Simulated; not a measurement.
System: SrSi$_{3}$Au.

Space group I4mm. Spin-orbit coupling, left out here, splits and shifts the levels of such heavy elements, by tenths of an eV up to several eV. The cell comes from a database of computed structures, not from a measurement.

```xyz
10
Lattice="4.4276 0.0000 0.0000 0.0000 4.4276 0.0000 0.0000 0.0000 9.9097" Properties=species:S:1:pos:R:3 pbc="T T T"
Sr    2.2138    2.2138    4.9456
Sr    0.0000    0.0000    9.9005
Si    0.0000    0.0000    3.7512
Si    2.2138    2.2138    8.7061
Si    2.2138    0.0000    2.5352
Si    0.0000    2.2138    7.4900
Si    0.0000    2.2138    2.5352
Si    2.2138    0.0000    7.4900
Au    2.2138    2.2138    1.3204
Au    0.0000    0.0000    6.2752
```

The calculation used DFT r2SCAN, scalar-relativistic, plane waves, PAW.

Question: What makes up the frontier states of this crystal?

Answer: The calculation finds no gap at the Fermi level.
The states at the Fermi level: Si 3p (75 %) and Si 3s (15 %) by Löwdin projection on a minimal orbital set; in space Si about 70 %, Au about 20 % and Sr about 10 %. The two measures disagree here: the projection uses a minimal set of atomic orbitals, while the spatial cells share out diffuse density by volume.

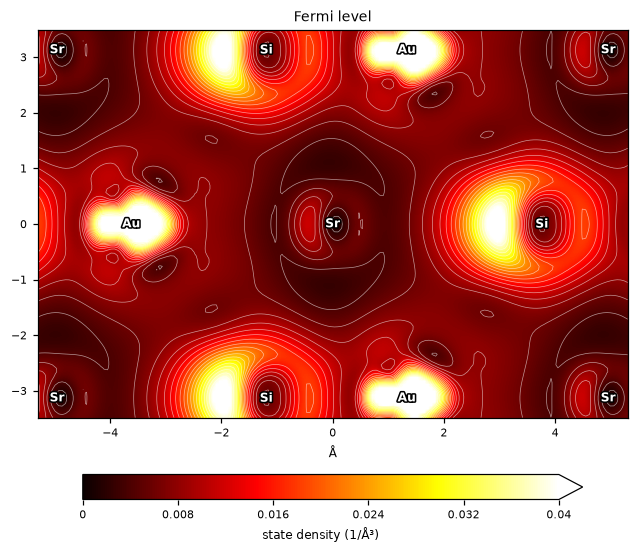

Computed densities of these states (window −0.25 to +0.25 eV about the Fermi level) on the (11̄0) plane of the conventional cell.

The plotted fields are those of the smooth pseudo-waves, so they aren't physical inside the PAW spheres.

Cost: of two timed runs behind this (inputs of 5 atoms), the shorter took 17 s of wall time and the longer 50 s, on 2 threads of Arm Neoverse V1. Launch command: `dft run input.yaml --threads 2 --pin off --max-ram 4096MiB --backend cpu --events-out ev --progress --plain --runs-dir out`. The hosts were shared with other jobs. The program was a development build.
